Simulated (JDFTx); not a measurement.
**Energy of ZnSe along an even scaling of the cell**

System: ZnSe (2 atoms in the cell).
Method: Kohn-Sham DFT of a periodic cell, PBE, PseudoDojo-SR-PBE-0.5-standard, no spin polarisation (JDFTx 1.7.0 (patched build)).

The 7 runs differ only in the geometry, by an even scaling of the cell at fixed fractional positions. The structure derives from an entry of the Crystallography Open Database.

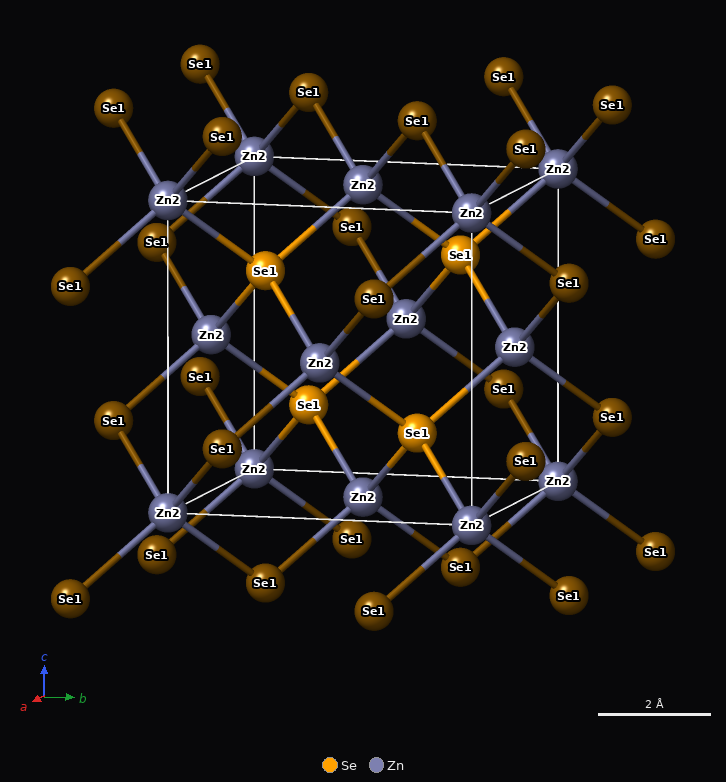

Figure 1. The structure of run 4 (ball-and-stick view of the cell 4 times as large as that of the calculation, set on its symmetry axes, seen slightly off an axis; neighbours outside the cell are drawn fainter; atoms are numbered from 1 in the order of the input).

## Input of run 4
```
lattice \
    0.0000000000     5.3551058920     5.3551058920 \
    5.3551058920     0.0000000000     5.3551058920 \
    5.3551058920     5.3551058920     0.0000000000
coords-type Lattice
ion Se     0.7500000000     0.7500000000     0.7500000000 1
ion Zn     0.0000000000     0.0000000000     0.0000000000 1

ion-species pseudo/Se.upf
ion-species pseudo/Zn.upf
elec-cutoff 43 344
elec-ex-corr gga-PBE
kpoint-folding 8 8 8
elec-smearing Fermi 0.0018374661
elec-n-bands 25
electronic-SCF nIterations 100 energyDiffThreshold 1e-09
electronic-minimize nIterations 30 energyDiffThreshold 1e-7
forces-output-coords Cartesian

dump-name run.$VAR
dump End Ecomponents EigStats BandEigs Kpoints Forces Stress
```

Command:
```bash
jdftx -c 1 -i ZnSe.in -o ZnSe.out
```

Run 6 differs from it as follows:
```diff
-    0.0000000000     5.3551058920     5.3551058920 \
-    5.3551058920     0.0000000000     5.3551058920 \
-    5.3551058920     5.3551058920     0.0000000000
+    0.0000000000     5.4255758928     5.4255758928 \
+    5.4255758928     0.0000000000     5.4255758928 \
+    5.4255758928     5.4255758928     0.0000000000
```

## Results, with one run withheld

```csv
run,volume per atom (Å³),"free energy per atom, from the lowest run given (meV)",pressure (GPa),gap on the mesh (eV)
1,21.391,40.96,6.78,1.54
2,21.846,24.18,5.05,1.46
3,22.301,12.06,3.49,1.37
4,22.757,4.16,2.09,1.29
5,23.212,0.00,0.85,1.21
6,23.667,?,?,?
7,24.122,1.47,−1.30,1.06
```

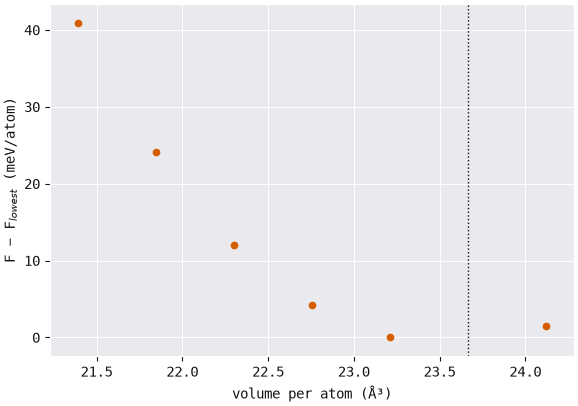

Figure 2. Free energy per atom of the runs given; the dotted line marks run 6.

Fit the runs given and predict run 6.

A cubic polynomial in V^(−2/3) (the Birch–Murnaghan form), fitted to the 6 runs given, misses them by at most 0.01 meV per atom. With x = V^(−2/3) − 0.12519 Å⁻², it reads F = 6.8199 + 4447.1 x + 6.4831e+05 x² + 1.6516e+06 x³ (meV per atom). At run 6 it gives −0.77 meV per atom, and the run itself gives −0.78. The slope of the fit gives a pressure −dF/dV of −0.28 GPa there, and the run prints −0.28 GPa. The fit has its minimum at 23.550 Å³ per atom, where V d²F/dV² gives 56.5 GPa: the bulk modulus at this level, since symmetry fixes the shape and the positions. The gap on the mesh goes, without turning, from 1.54 eV in run 1 to 1.06 eV in run 7; run 6 has 1.13 eV. These are gaps of this functional on this mesh, which can miss the band edges; they aren't the measured gap.

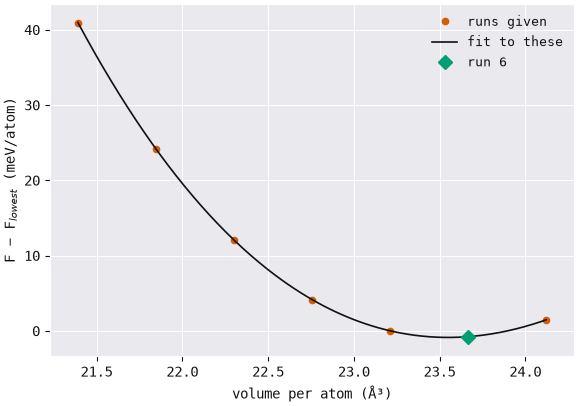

Figure 3. The fit and the withheld run.

## Some lines of the output (run 6)
```
[...]
unit cell volume = 319.424
     Etot =     -317.9722834555581130
        F =     -317.9722834600153192
	HOMO-LUMO gap: +0.041704
	Optical gap  : +0.041704 at state 0 ( [ +0.000000 +0.000000 +0.000000 ] spin 0 )
```

Time and hardware: 7 timed runs behind this (PBE equation of state; inputs of 2 atoms) took 2.7 to 2.9 min of wall time each (median 2.8 min), on one thread of Arm Neoverse V1. The hosts were shared with other jobs.
